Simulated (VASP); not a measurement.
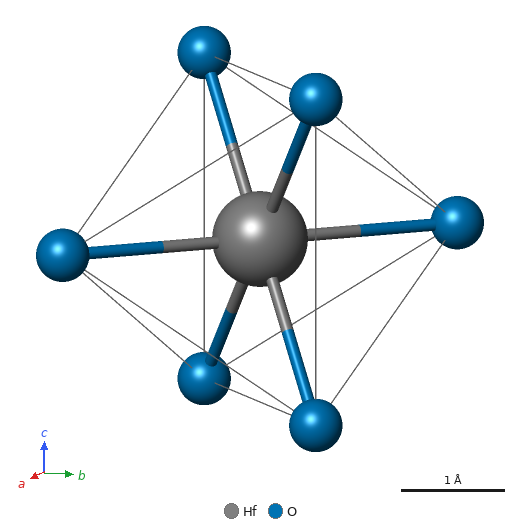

Coordination of Hf in HfO2 (P4_2/mnm). The shape measure S (0 to 100) is the computed least-squares distance from an ideal polyhedron; S = 0 means ideal. Source: the geometry relaxed with VASP 6.6.1, VASP Kohn-Sham DFT of a periodic cell, PBE, VASP PAW PBE potentials, materialsproject.

### Name the coordination polyhedron and say how regular it is.

HfO6: a slightly distorted octahedron (coordination number 6, S = 0.57; next best trigonal prism, S = 16.0).

### Does the central atom sit at the centroid of its ligands?

Yes, to within 0.01 Å; the site symmetry is mmm.

### How long are the bonds?

6 × Hf–O 2.09 Å. The next neighbour, not counted, lies at 3.22 Å.

Timing: the PBE cell relaxation behind this (6 atoms in its input) took 15 min of wall time on one MPI rank of AMD EPYC 7R43 (Zen 3). Launch command: `mpirun -np 1 vasp_std > vasp.out`. The host was shared, so the time is rough.
